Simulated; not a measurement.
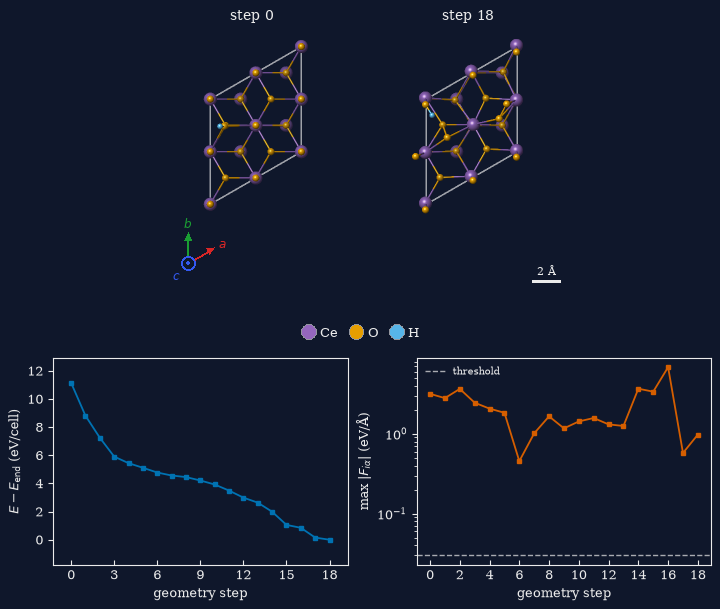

First and last geometry of a constrained relaxation of a slab of composition Ce₈HO₁₇, with the history of the run. The picture is a ball-and-stick view of the cell of the calculation, outlined in the plane, without the vacuum (origin shifted), seen along the c axis.

It is OH on CeO2(111), set down by a guess. The run was meant to prepare an end point of a later path (dissociation) calculation, from a guessed geometry; whether the relaxed structure still is that end point isn't judged here. 8 atoms are held fixed.

Computed with an electronic-structure code, DFT PBE-D3(BJ), scalar-relativistic, plane waves, PAW. Settings: plane-wave cutoff 420 eV; k-point mesh 2 × 2 × 1; occupations gaussian; smearing width 0.05 eV; collinear spin; atoms relaxed in a fixed cell; force threshold 0.03 eV/Å; at most 60 steps.

Did the run converge, and what did it change?

Answer. The run was cut off at its time limit before the relaxation converged, so the last structure is only a point on the way. An O atom moves most: 2.11 Å at 78° to the normal (−c side). By element the largest moves are O 2.11 Å, H 1.00 Å, Ce 0.43 Å. The cell stays as it was. Some distances before and after: O–O 3.866 → 1.303 Å, Ce–O 4.533 → 2.639 Å, H–O 0.977 → 2.245 Å, H–O 2.235 → 0.997 Å. New near contacts form, among them: Ce–O (4.53 → 2.64 Å), H–O (2.24 → 1.00 Å), O–O (3.87 → 1.30 Å). Near contacts open, among them: H–O (0.98 → 2.25 Å). Bond angles that change, for instance: Ce–O–O 105.1° → 71.3°, Ce–O–Ce 77.8° → 109.1°, Ce–O–O 109.3° → 139.9°. The energy falls by 11.144 eV per cell of the calculation in 18 geometry steps. Largest force component left free by the constraints: 3.2 eV/Å at the start, 0.98 eV/Å at the end. Cost: 17 min on 4 threads of Intel(R) Xeon(R) Platinum 8375C CPU @ 2.90GHz (Ice Lake), with other jobs on the host, peak memory 4.4 GiB.

Limits of the set-up: the periodic images lie only 7.7 Å apart, so the values are limited by the cell's size; 4f states are treated without a Hubbard U.
